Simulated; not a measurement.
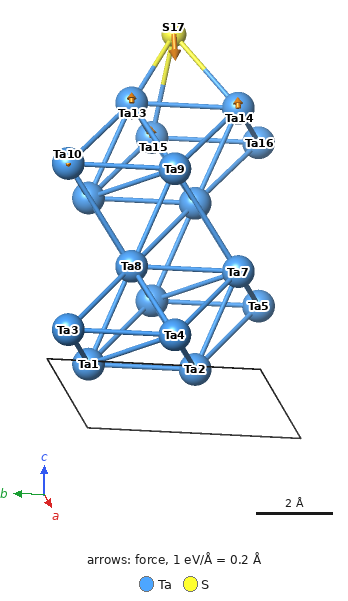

Starting geometry of a slab of composition Ta16S (cut from the Im-3m phase) with the computed forces as orange arrows. A ball-and-stick model of the cell of the calculation, outlined in the plane, without the vacuum (origin shifted), seen from a free direction.

Case: S put at a hollow Ta-Ta-Ta site. The slab is the (1 1 0) face of Ta with S on it. 8 atoms are held fixed.

Computed with DFT PBE+D3(BJ), scalar-relativistic, plane waves, PAW. (plane-wave cutoff 420 eV; k-point mesh 6 × 6 × 1; occupations gaussian; smearing width 0.1 eV; no spin polarisation; dipole correction; atoms relaxed in a fixed cell; force threshold 0.03 eV/Å; at most 70 steps)

Is this structure relaxed? If not, where do the atoms go?

Answer. It isn't relaxed: the largest force vector, on the S atom, is 3.66 eV/Å. The final displacements follow the starting forces only in part (cosine between the two patterns 0.55). After 8 geometry steps the energy has fallen by 1.534 eV per cell of the calculation. The largest force component left free by the constraints goes from 3.7 to 0.022 eV/Å. The S atom moves most: 0.96 Å at 54° to the normal (−c side). Largest moves by element: S 0.96 Å, Ta 0.13 Å. The cell doesn't change. Near-neighbour distances that change, for instance: S–Ta 3.846 → 2.818 Å, S–Ta 2.915 → 2.431 Å, Ta–Ta 3.285 → 3.032 Å, Ta–Ta 3.285 → 3.538 Å. Among the angles between lasting bonds that change: Ta–S–Ta 68.6° → 93.4°, Ta–S–Ta 60.1° → 65.8°.

Limits of the set-up: the periodic images lie only 5.7 Å apart, so the values are limited by the cell's size.

Timing: the PBE+D3(BJ) relaxation behind this (17 atoms in its input) needed 26 min (wall time) on 2 threads of Arm Neoverse N1, with a peak memory of 1.9 GiB. Launch command: `dft run input.yaml --threads 2 --pin off --max-ram 5120MiB --backend cpu --events-out ev --progress --plain --runs-dir out`. The host was shared, so the time is rough. The program was a development build.
